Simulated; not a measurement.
System: zincblende MgTe, space group F-43m (No. 216), 2 atoms in the primitive cell.

```xyz
2
Lattice="4.5707 0.0000 0.0000 2.2854 3.9584 0.0000 2.2854 1.3195 3.7320" Properties=species:S:1:pos:R:3 pbc="T T T"
Te    2.2854    1.3195    0.9330
Mg    0.0000    0.0000    0.0000
```

Level of theory: LDA, PseudoDojo standard, spin-orbit coupling, no magnetisation, 7×7×7 k mesh in the self-consistent step, 1143 eV cutoff, fixed occupations.

What will the density of states look like?

There is a gap; over the k points computed it is 1.88 eV. Within the window shown, the tallest peak of the filled states lies 9.9 eV under the valence-band top, at about 5.5 states per eV and cell.

The density of states comes from the program's own step for it, whose mesh and broadening can differ from those of the self-consistent step. Odd divisions of the mesh miss points on the zone boundary, where band edges often lie, so the gap on the mesh can be too wide. LDA, GGA and most meta-GGA functionals understate gaps. The usual form of MgTe is wurtzite or NiAs-type.

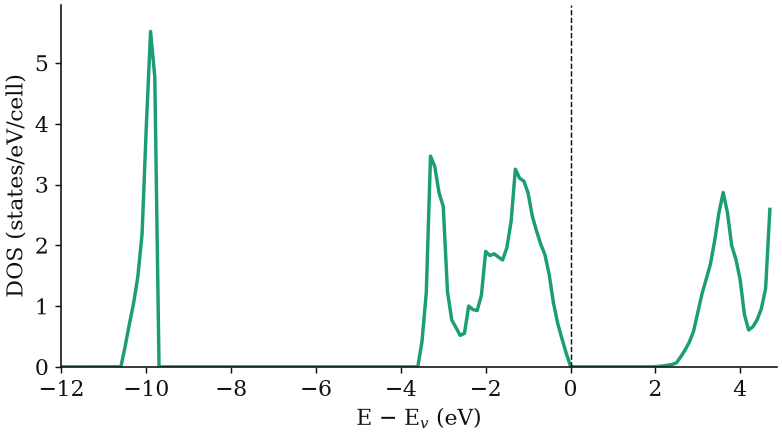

Density of states. Energies are counted from the top of the valence band.

Timing: the run behind this (2 atoms in its input) took 49 s (wall time) on 2 threads of Arm Neoverse V1. The host was shared, and the program was a development build.
